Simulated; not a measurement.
Scan of the k-point mesh.
The run: LiCd (Fd-3m, 4 atoms in the cell), by the program, DFT PBE, scalar-relativistic, plane waves, PAW; cutoff 420 eV, Gaussian smearing of 0.1 eV.
ΔE is the free energy less its value at the densest setting, 18×18×18.
Dashed lines or grey bands mark the tolerance: 1 meV/atom.
On logarithmic panels, open markers lie below the reference value and filled ones above.
Values: 1×1×1, 2×2×2, 4×4×4, 6×6×6, 8×8×8, 10×10×10, 12×12×12, 14×14×14, 16×16×16 and 18×18×18.

How do the results converge (to 1 meV/atom)?

Answer. The free energy is within 1 meV/atom of the densest setting's value from 10×10×10 on. It is off by 3900 meV/atom at 1×1×1, 4.6 meV/atom at 4×4×4 and 1.8 meV/atom at 8×8×8. The system is metallic at this level.

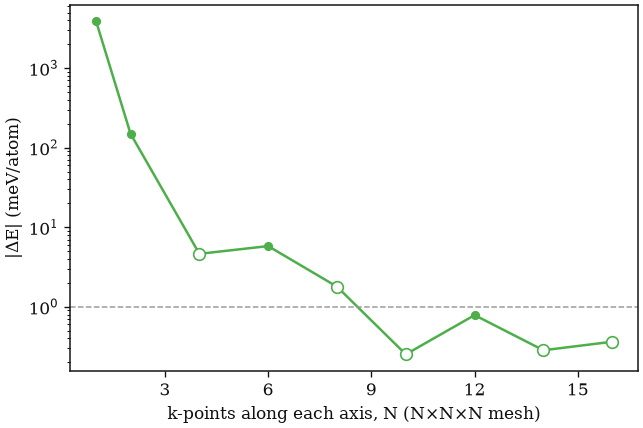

Cost: 10 timed runs behind this (PBE single point; inputs of 4 atoms) took 0.42 to 9 s of wall time each (median 2 s), on 2 threads (processor not recorded). The program was a development build.
